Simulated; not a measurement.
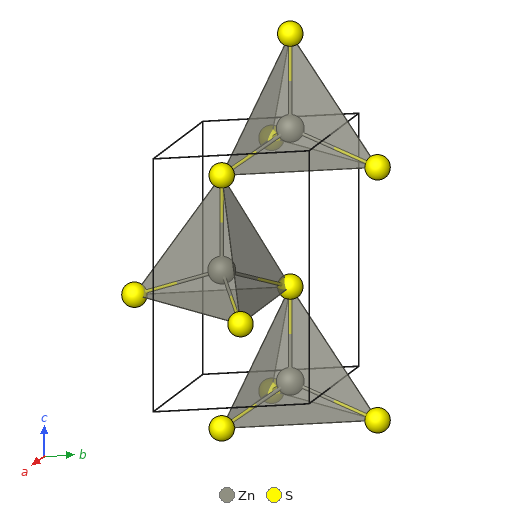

System: interstitial (added Zn) in ZnS. The picture shows the cell.

Structure:
```xyz
4
Lattice="3.8441 0.0000 0.0000 -1.9220 3.3291 0.0000 0.0000 0.0000 6.3046" Properties=species:S:1:pos:R:3 pbc="T T T"
Zn    0.0000    2.2194    0.0019
Zn    1.9221    1.1097    3.1542
S     0.0000    2.2194    2.3623
S     1.9221    1.1097    5.5146
```

How it was computed, with an electronic-structure code: charge states of a point defect in a periodic supercell, each relaxed, energies over the elements' standard states with the Fermi level at the host's valence band top, point-charge and potential alignment terms added, no band filling term, levels over that top; plane waves with PAW datasets; energies extrapolated to zero smearing. Level: PBE, allowed.

host atoms in supercell 48; wave cutoff 420 eV; k mesh 2×2×2; occupations Gaussian; smearing width 0.01 eV; k shift (0.5, 0.5, 0.5) (mesh steps); start displacement 0 Å; defect kind interstitial; removed element none; added element Zn; defect place (0, 0, 0.1786) (fraction of the host cell vector); host gap 2.081 eV; static dielectric xx yy zz (9, 9, 9.61).

What does the calculation give for the formation energy of each charge state against the Fermi level?

The stable charge changes at 1.27 eV (+2/+1) and 1.59 eV (+1/0) above the valence band top. Of the charges run, the lowest is +2 at the valence band top, +2 at mid-gap and 0 at the conduction band bottom, 2.08 eV higher. With the Fermi level at mid-gap the formation energy is 2.2 eV against the elements' standard states.

```json
{"charge": "+2", "formation energy with the Fermi level at the valence band top (eV)": "0.12"}
{"charge": "+1", "formation energy with the Fermi level at the valence band top (eV)": "1.39"}
{"charge": "0", "formation energy with the Fermi level at the valence band top (eV)": "2.98"}
```

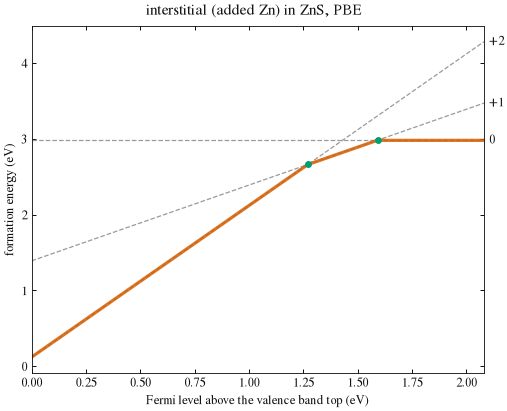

The thick line follows the lowest charge state; the axis spans the host's computed gap.

Limits of the calculation: a crossing between the sampled k points may be missed; charged cell in a neutralising background; coarse k mesh; small supercell; symmetry that the supercell leaves at the site kept.

Wall-clock times: PBE single point (48 atoms), 40 s; PBE relaxation (3 runs, 49 atoms), 3.3 to 10 min each. They ran on 4 threads of Arm Neoverse V1. Launch command: `dft run input.yaml --threads 4 --pin off --max-ram 6144MiB --backend cpu --events-out ev --progress --plain --runs-dir out`. Each time covers all that its run computed. The machines were shared with other jobs. The program was a development build.
